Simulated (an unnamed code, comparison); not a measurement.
System: NaIrO₃ (post-perovskite (CaIrO3 type)), space group Cmcm (No. 63).

Method: density functional and related methods for the ideal system with static nuclei, beside a published experiment (unnamed code).

method PBE; wave cutoff 420 eV; k mesh 12x12x6.

The measurement: synchrotron powder XRD, Rietveld; powder.

Describe the result: the comparison of calculated and measured values of the lattice constant. The cases: a; b; c.

The mean deviation, computed less measured, is 0.06 Å and the mean absolute deviation 0.06 Å; every computed value is too high. The values, computed (measured): a 3.10 (3.04); b 10.42 (10.36); c 7.23 (7.18).

| value | computed lattice constant (Å) | measured |
| --- | --- | --- |
| a | 3.10 | 3.04 |
| b | 10.42 | 10.36 |
| c | 7.23 | 7.18 |

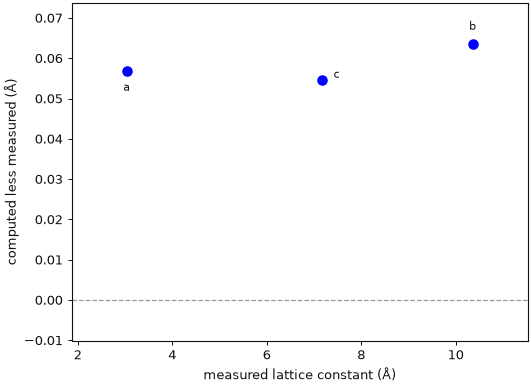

The deviations are plotted against the measured values.

Notes kept with the whole set of runs made for this paper; some concern runs or levels that aren't shown here:
- The PBE, cutoff lowered to 240 eV run 'relax cell and atoms' ended as not converged.
- Cells, moduli and phonons were computed without spin-orbit coupling.
- The levels marked 'coarse k mesh' or 'cutoff lowered' are unconverged on purpose, to show what the saving costs.
- The levels differ in their occupations: smearing of 0.15 eV for PBE, coarse k mesh, PBE; smearing of 0.1 eV for LDA, PBE+D3(BJ), PBEsol, r2SCAN.

Time and hardware: 10 of the runs behind this (unnamed code; inputs of 10 atoms) took 8.4 s to 24 min of wall time each (median 2 min), on 2 to 4 threads of Arm Neoverse V1 or Intel Xeon at 2.5 GHz (Skylake/Cascade Lake). The hosts were shared with other jobs. The unnamed code was a development build.
